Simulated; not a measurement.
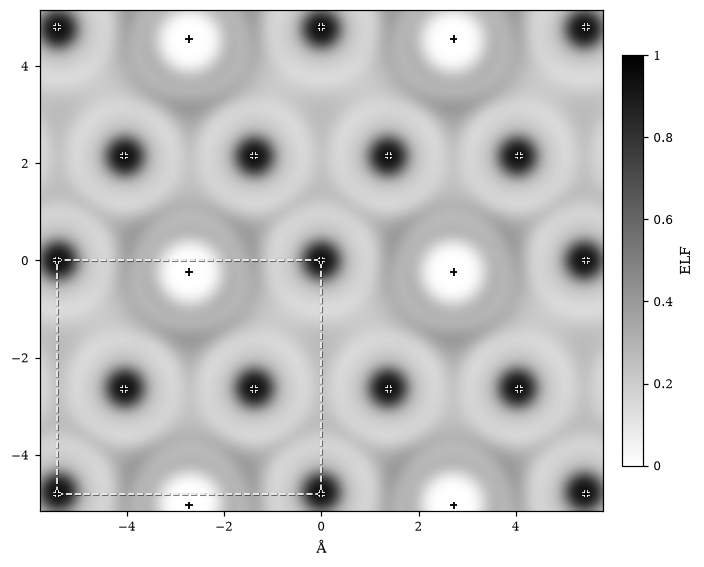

The electron localisation function on a plane through atoms (crosses mark nuclei in the plane).

These are results of DFT PBEsol, scalar-relativistic, plane waves, PAW, not measurements.

Candidates:
A. Cu3Sn, a = 4.24 Å, b = 5.44 Å, c = 4.80 Å, α = 90.00°, β = 90.00°, γ = 90.00°. Space group Pmmn; computed without spin polarisation.
B. Rh, a = 2.66 Å, b = 2.66 Å, c = 4.50 Å, α = 90.00°, β = 90.00°, γ = 120.00°. Space group P6₃/mmc; a structure from a database of computed crystals, not necessarily the ambient phase; changed on purpose from its base cell (uniaxial strain along c, a, b and atoms relaxed: +4.0 %); computed pressure about −4 GPa in this cell; computed without spin polarisation.

Question: Which system is this?

Answer: Candidate A: Cu3Sn on the (100) plane of the conventional cell, which holds Cu and Sn. Cu–Cu (2.56 Å): the ELF is about 0.25 at the midpoint: no shared electron pair shows on this line. Cu–Cu (2.68 Å): the ELF is about 0.25 at the midpoint; no localised pair shows between them.

Timing: of two timed runs behind this (PBEsol cell relaxation; inputs of 2 to 8 atoms), the shorter needed 42 s of wall time and the longer 49 s, on 1 to 4 threads of AMD EPYC 9B45 (Zen 5). The hosts were shared, and the program was a development build.
